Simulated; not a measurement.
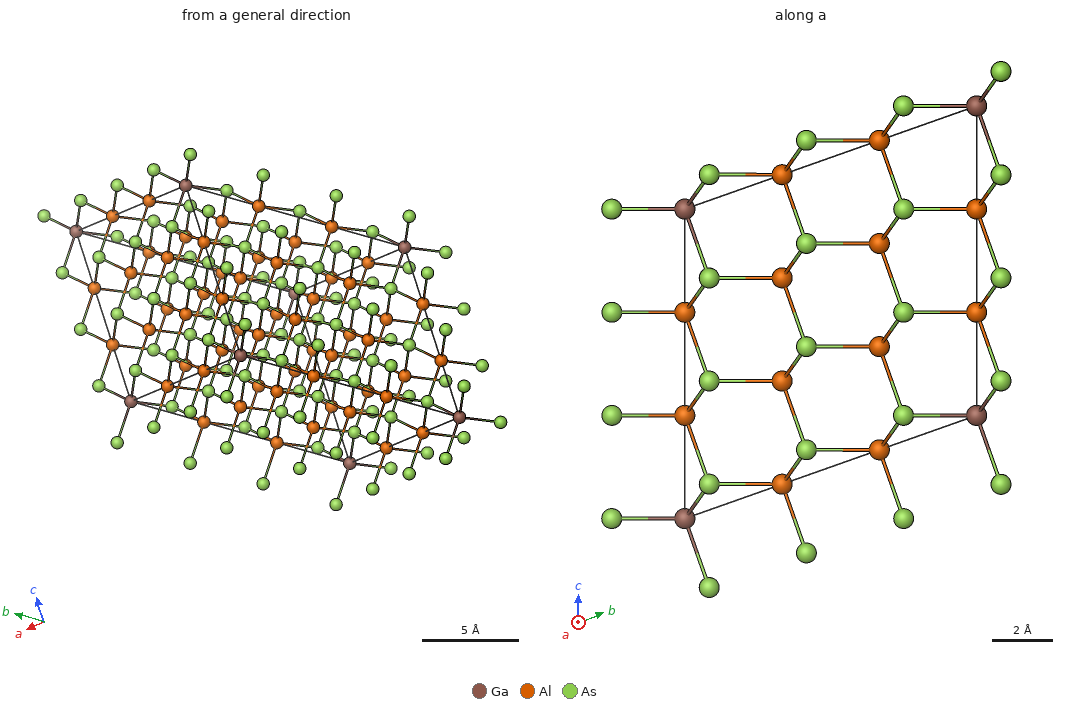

Drawn in the ball-and-stick manner and seen from a general direction and along the a axis. The simulation cell is drawn as a box. A few atoms beyond the faces are included.

Edges and angles: a = 12.008 Å, b = 12.008 Å, c = 12.008 Å, α = 60.00°, β = 60.00°, γ = 60.00°.

Treated as bonds: Al–As up to 3.09 Å, As–Ga up to 3.10 Å (cut-off distances).

The composition is Al₂₆GaAs₂₇.

Q: Give the crystal system and centring.

A: Face-centred cubic.

Q: What lies around Al?

A: Each Al has four As in a tetrahedral arrangement at about 2.5 Å.

Q: What are the neighbours of Ga?

A: Each Ga has four As in a tetrahedral arrangement at about 2.5 Å.

Q: Describe the bonded network.

A: The bonds build a three-dimensional framework.

The initial geometry was a structure as deposited in the Crystallography Open Database, repeated into a supercell with a point defect put in. The atoms were relaxed in a fixed cell with DFT, PBE, plane-wave PAW, scalar-relativistic, frozen cores.

Time and hardware: the run behind this (54 atoms in its input) needed 2.3 min of wall time on 4 threads of Intel Xeon Platinum 8259CL (Skylake/Cascade Lake), with a peak memory of 5.9 GiB. The host was shared with other jobs. The program was a development build.
